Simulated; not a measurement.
**Zn16S15 (cell with a defect): density, localisation and related maps**

```
Zn S
1.0
     5.44236    5.44236   -5.44236
    -5.44236   -5.44236   -5.44236
    -5.44236    5.44236    5.44236
Zn S
16 15
Direct
  0.24976 0.49993 0.28906
  0.50101 0.24468 0.24294
  0.75027 0.99980 0.25307
  0.74924 0.49928 0.75256
  0.99757 0.49923 0.50004
  0.24974 0.24803 0.50013
  0.50598 0.00699 0.49942
  0.75657 0.75562 0.49851
  0.99355 0.75076 0.24320
  0.44461 0.49860 0.98462
  0.74297 0.24881 0.99168
  0.05511 0.30398 0.78993
  0.24975 0.99976 0.75255
  0.50193 0.75143 0.75225
  0.99850 0.99344 0.99166
  0.24973 0.70195 0.98637
  0.49462 0.25857 0.99660
  0.75208 0.00227 0.00108
  0.74745 0.49995 0.49876
  0.99544 0.49981 0.24663
  0.24976 0.24566 0.24647
  0.49150 0.98667 0.23865
  0.73481 0.74023 0.23728
  0.00799 0.74494 0.99690
  0.49700 0.49960 0.75019
  0.76473 0.25519 0.75223
  0.00249 0.25234 0.50295
  0.24976 0.99741 0.49845
  0.50408 0.75412 0.50096
  0.00491 0.01377 0.75175
  0.24973 0.74713 0.74959
```

The program warned that a starting moment wasn't kept; spin-polarised, but the moments vanished.

The calculation used DFT PBE, scalar-relativistic, plane waves, PAW.

Core electrons are frozen (PAW), and the valence fields are smoothed inside the atomic spheres.

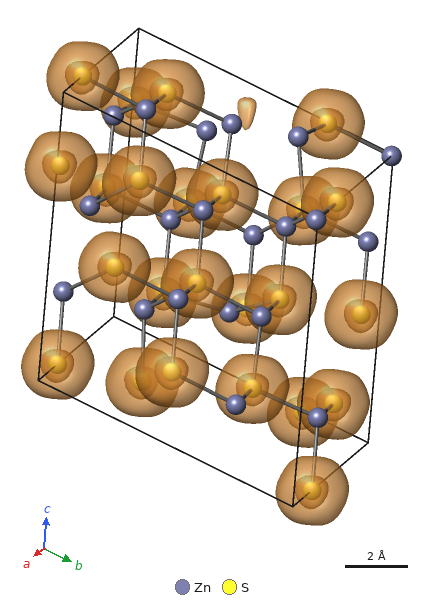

Figure 1. Isosurface of the ELF at 0.7 (orange), seen slightly off an axis. Only the valence region is drawn (cores and ρ < 0.01 e/Å³ removed). Sticks mark near contacts.

Q: Identify the bonds, lone pairs and shells in this picture.

A: At this value the surface marks out 15 regions wrapped around S (the valence shell of each) and one pocket between the atoms, centred on no nucleus (multi-centre or interstitial), counted in one cell of 31 atoms. Regions shared between cells count once.


Zn–S (2.29 Å): the ELF peaks at about 0.90 in the valence shell of S, 0.9 Å from its nucleus, and is about 0.60 at the midpoint. Zn–S (2.35 Å): the ELF peaks at about 0.90 in the valence shell of S, 0.9 Å from its nucleus, and is about 0.55 at the midpoint.

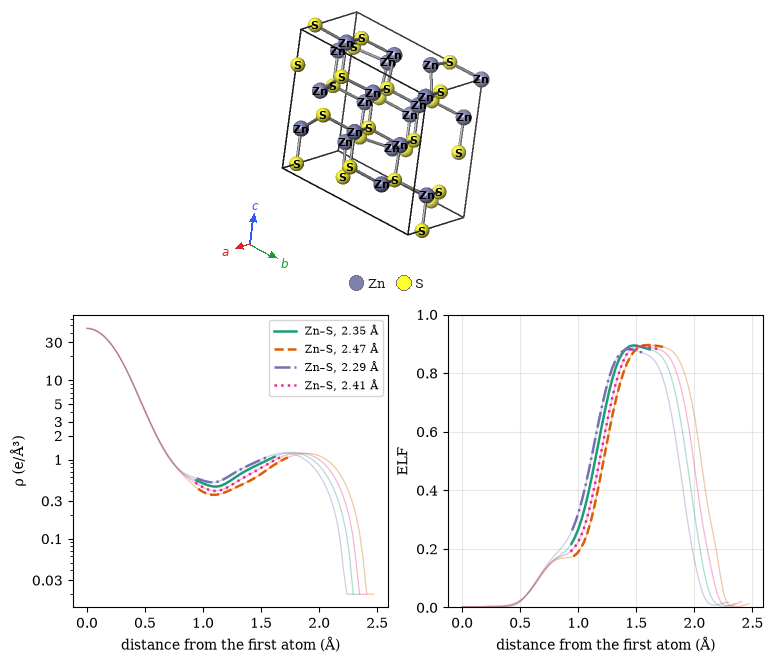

Figure 2. Valence charge density (pseudo) and electron localisation function along straight lines between neighbouring atoms. Thin, pale parts lie inside the atomic spheres. The structure is drawn too.

Q: What can be read from the curves?

A: Zn–S (2.35 Å): ρ at the midpoint is about 0.48 e/Å³; the ELF peaks at about 0.90 in the valence shell of S, 0.9 Å from its nucleus, and is about 0.55 at the midpoint.
Zn–S (2.47 Å): the density is about 0.41 e/Å³ at the midpoint, with its minimum of 0.36 e/Å³ about 1.1 Å from Zn; the ELF peaks at about 0.90 in the valence shell of S, 0.9 Å from its nucleus, and is about 0.55 at the midpoint.
Zn–S (2.29 Å): the density is about 0.54 e/Å³ at the midpoint; the ELF peaks at about 0.90 in the valence shell of S, 0.9 Å from its nucleus, and is about 0.60 at the midpoint.
Zn–S (2.41 Å): the density is about 0.44 e/Å³ at the midpoint; the ELF peaks at about 0.90 in the valence shell of S, 0.9 Å from its nucleus, and is about 0.55 at the midpoint.

Q: Metal or insulator at this level of theory?

A: It is gapped, with a Kohn–Sham gap of 2.3 eV on the k-point mesh, an upper bound to the gap of this method.

Cost: the PBE relaxation behind this (31 atoms in its input) took 7.3 min (wall time) on 8 threads of Arm Neoverse V1, with a peak memory of 3.9 GiB. Launch command: `dft run input.yaml --threads 8 --pin off --max-ram 16384MiB --backend cpu --events-out ev --progress --plain --runs-dir out`. The host was shared, so the time is rough. The program was a development build.
